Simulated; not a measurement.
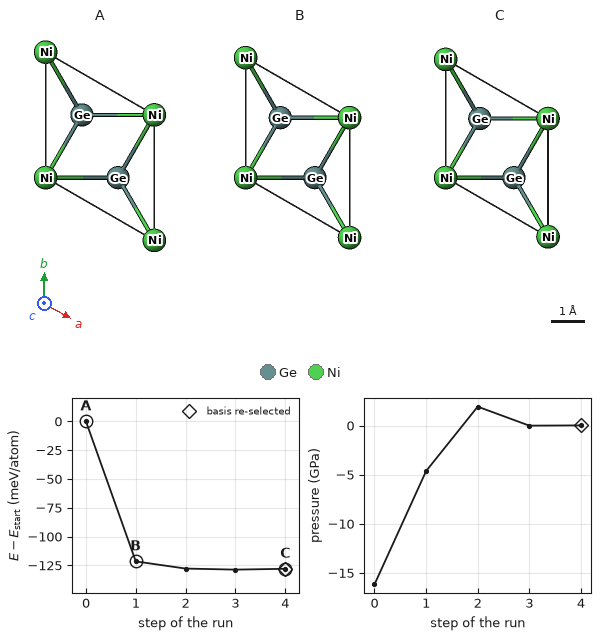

Frames of a relaxation of a crystal of NiGe (a generated structure, set up in P6_3/mmc) (coarse preliminary run), marked on the history of the run. A ball-and-stick model of the cell of the calculation, seen along the c axis.

Case: Pt → Ni, Sn → Ge on all its sites, cell and atoms relaxed.

These are results of DFT PBEsol, scalar-relativistic, plane waves, PAW, not measurements.

The input:
```yaml
crystal:
  lattice:
    - [3.80627612, 0.0, 0.0]
    - [-1.90313806, 3.2963318138, 0.0]
    - [0.0, 0.0, 5.0200361707]
  atoms:
    - { symbol: Ge, position: [0.3333333333, 0.6666666667, 0.25] }
    - { symbol: Ge, position: [0.6666666667, 0.3333333333, 0.75] }
    - { symbol: Ni, position: [0.0, 0.0, 0.0] }
    - { symbol: Ni, position: [0.0, 0.0, 0.5] }
basis:
  ecutwfc: 420
kpoints:
  mp_grid: { grid: [6, 6, 4] }
hamiltonian:
  xc: pbesol
scf:
  occupations: { method: gaussian, width: 0.1 }
output:
  forces: true
  stress: true
  eigenvalues: true
relax:
  adjacent_minimum: "off"
  f_tol: 0.05
  max_steps: 60
  cell: { stress_tol: 0.5 }
```

Command:
```bash
dft run input.yaml --threads 1 --pin off --max-ram 2560MiB --backend cpu --events-out ev --progress --plain --runs-dir out
```

What happens along the run?

The energy falls by 128 meV per atom in 3 accepted moves (4 points after the start). All forces vanish by symmetry, so only the cell relaxes. The pressure goes from −16.16 to 0.03 GPa. At 1 point the geometry stayed and the basis and grid were re-selected for the new cell (energy shift of 0.7 meV per atom at most each time). No atom moves by more than 0.005 Å relative to the cell. Cell: a = b 3.806 → 3.586 Å (−5.8 %), c 5.020 → 4.882 Å (−2.8 %). Volume −13.7 %. Some distances before and after: Ge1–Ni3 2.531 → 2.403 Å, Ni3–Ni4 2.510 → 2.441 Å. The space group stays P6_3/mmc (No. 194). The run took 13 s on 1 thread of Oxide Virtual Turin-like Processor (Zen 5) (shared host), peak memory 0.41 GiB. Energy changes below include the shifts from bases selected anew. From step 0 to 1: volume −10.9 %, energy −121 meV per atom. From step 1 to 4: volume −3.1 %, energy −6.4 meV per atom.

Limits of the set-up: an element that often carries a moment was run without spin polarisation.
